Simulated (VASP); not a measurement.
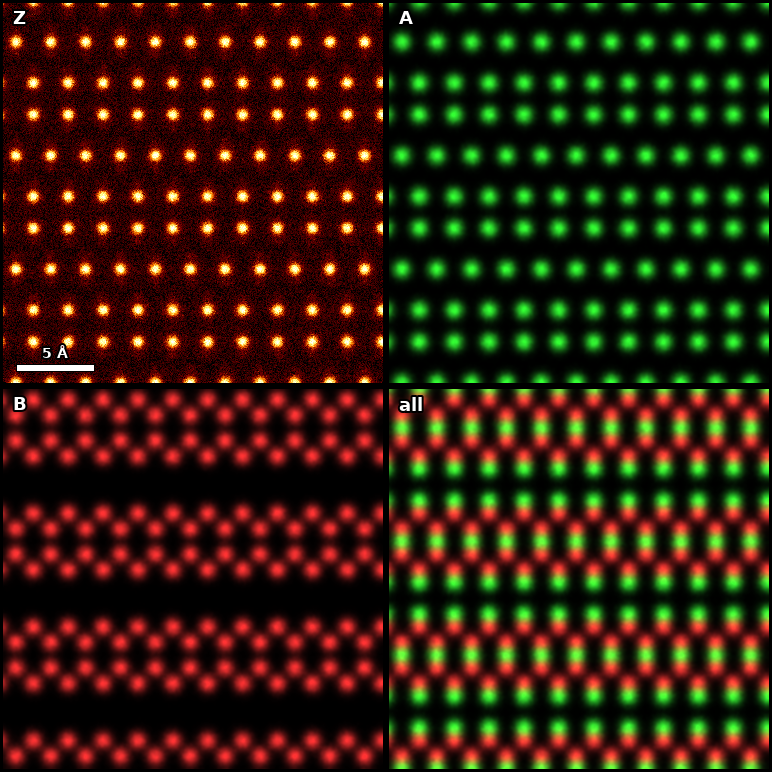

Nb3B4 (Immm, No. 71) along [110]. Panel Z: The image is simulated as a sum over atoms of Z^1.6, blurred by a 0.50 Å probe (no channelling). The probe carries 25 % of its weight in a tail 2.5 times as wide. The display is stretched by a gamma of 0.65; percentages refer to the linear signal. Shot noise was added. The other panels are simulated element maps (the number of atoms of one element along the beam, blurred by 0.9 Å, with counting noise; each on its own scale, no channelling); the last overlays them. Structure used: an entry of the Crystallography Open Database, as set up for an electronic-structure calculation.

```yaml
crystal:
  lattice:
    - [3.13700, 0.00000, 0.00000]
    - [0.00000, 3.30500, 0.00000]
    - [0.00000, 0.00000, 14.82000]
  atoms:
    - { symbol: Nb, position: [0.50000, 0.00000, 0.00000] }
    - { symbol: Nb, position: [0.00000, 0.00000, 0.82000] }
    - { symbol: Nb, position: [0.50000, 0.50000, 0.68000] }
    - { symbol: B, position: [0.00000, 0.00000, 0.62400] }
    - { symbol: B, position: [0.50000, 0.50000, 0.87600] }
    - { symbol: B, position: [0.50000, 0.00000, 0.55600] }
    - { symbol: B, position: [0.00000, 0.50000, 0.94400] }
    - { symbol: Nb, position: [0.00000, 0.50000, 0.50000] }
    - { symbol: Nb, position: [0.50000, 0.50000, 0.32000] }
    - { symbol: Nb, position: [0.00000, 0.00000, 0.18000] }
    - { symbol: B, position: [0.50000, 0.50000, 0.12400] }
    - { symbol: B, position: [0.00000, 0.00000, 0.37600] }
    - { symbol: B, position: [0.00000, 0.50000, 0.05600] }
    - { symbol: B, position: [0.50000, 0.00000, 0.44400] }
```

Which element does each lettered map show?

A: Nb, B: B. The projected cell (2.28 × 7.41 Å, 90°) holds 7 columns: 4 of B and 3 of Nb. No column is shared by two of the mapped elements.

Run time: the PBE single point behind this (7 atoms in its input) took 61 min of wall time on one MPI rank of Intel Xeon Platinum 8259CL (Skylake/Cascade Lake). The command was `mpirun -np 1 vasp_std > vasp.out`. The host was shared, so the time is rough.
